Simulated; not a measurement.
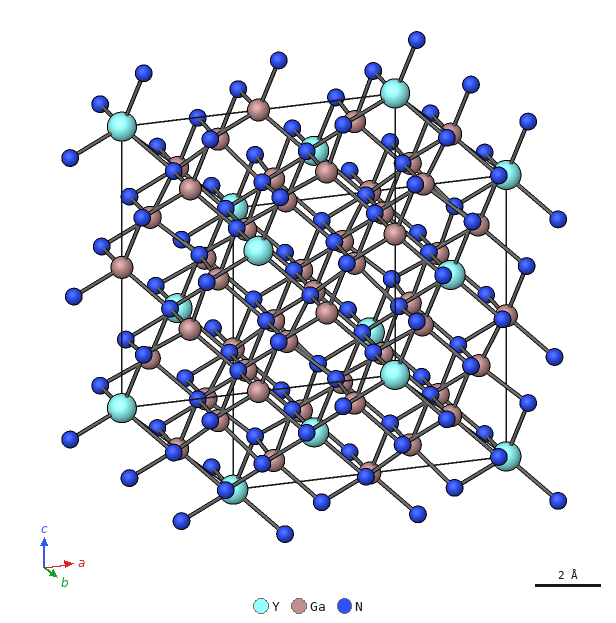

The figure gives a ball-and-stick picture of the atoms, viewed from a general direction. Thin lines show the conventional unit cell, with boundary atoms drawn in all their periodic places. Some neighbours outside the box are added.

YGa$_{7}$N$_{8}$, space group F-43m (No. 216), a = 9.10 Å, b = 9.10 Å, c = 9.10 Å, α = 90.00°, β = 90.00°, γ = 90.00°.

The numbers come from DFT PBE, scalar-relativistic, plane waves, PAW, using E_cut = 420 eV, k-points about 0.30 Å⁻¹ apart, Gaussian smearing of 0.01 eV, no spin polarisation.

**Is the electronic structure metallic or gapped?**

A semiconductor at this level, with a gap of 1.59 eV on the k-mesh (the true edges may lie between mesh points, so the gap can be somewhat smaller).

Source of the structure: a structure listed in the Materials Project, repeated into a supercell with a point defect put in. The atoms were relaxed in a fixed cell with DFT PBE, scalar-relativistic, plane waves, PAW.

The PBE relaxation behind this (16 atoms in its input) needed 20 s on 4 threads of Arm Neoverse V1, with a peak memory of 0.69 GiB. The host was shared, so the time is rough. The program was a development build.
